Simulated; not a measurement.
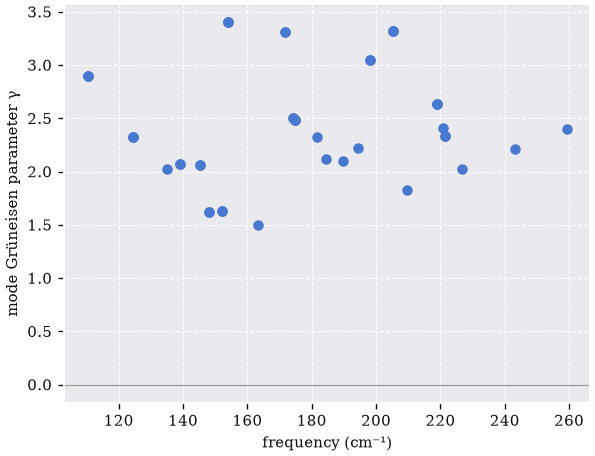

How it was computed, with an electronic-structure code: mode Grüneisen parameters, minus d ln(frequency) over d ln(volume), from cells at 0.98 and 1.02 times the rest volume with shape and atoms relaxed, modes matched by rank; plane waves with PAW datasets, Γ-centred k mesh. Level: PBEsol, no spin polarisation.

```
       setting            value
   wave cutoff           420 eV
        k mesh         12×12×12
   occupations      Fermi–Dirac
smearing width          0.15 eV
 phonon method  linear response
        q mesh            2×2×2
```

Starting cell:
```xyz
4
Lattice="3.8471 0.0000 0.0000 0.0000 3.8471 0.0000 0.0000 0.0000 3.8471" Properties=species:S:1:pos:R:3 pbc="T T T"
Nb    0.0000    0.0000    0.0000
Rh    0.0000    1.9236    1.9236
Rh    1.9236    0.0000    1.9236
Rh    1.9236    1.9236    0.0000
```

**Figure.** Mode Grüneisen parameters against frequency for NbRh₃, space group Pm-3m (No. 221).

They run from 1.50 to 3.40; none is negative, so every mode shown stiffens under compression.

Caveats: levels loosely converged; metal sensitive to the k mesh.

Input of one of the runs behind the figure:
```
crystal:
  lattice:
    - [3.8471395941, 0.0, 0.0]
    - [0.0, 3.8471395941, 0.0]
    - [0.0, 0.0, 3.8471395941]
  atoms:
    - { symbol: Nb, position: [0.0, 0.0, 0.0] }
    - { symbol: Rh, position: [0.0, 0.5, 0.5] }
    - { symbol: Rh, position: [0.5, 0.0, 0.5] }
    - { symbol: Rh, position: [0.5, 0.5, 0.0] }
basis:
  ecutwfc: 420
kpoints:
  mp_grid: { grid: [12, 12, 12] }
hamiltonian:
  xc: pbesol
scf:
  occupations: { method: fermi_dirac, width: 0.15 }
output:
  eigenvalues: true
phonons:
  method: dfpt
  qmesh: [2, 2, 2]
  temperatures: { t_max: 1000, t_step: 100 }
  qpath:
    path:
      - [[0.0, 0.0, 0.0], [0.0, 0.5, 0.0], [0.5, 0.5, 0.0], [0.0, 0.0, 0.0], [0.5, 0.5, 0.5], [0.0, 0.5, 0.0]]
      - [[0.5, 0.5, 0.5], [0.5, 0.5, 0.0]]
    npoints: 8
```

Wall-clock times: PBEsol single point (2 runs, 4 atoms), 6.1 to 6.7 s each; PBEsol cell relaxation (4 atoms), 27 s; PBEsol phonon run (3 runs), 15 to 17 min each. They ran on 2 threads (processor not recorded). This isn't a like-for-like benchmark. The program was a development build.
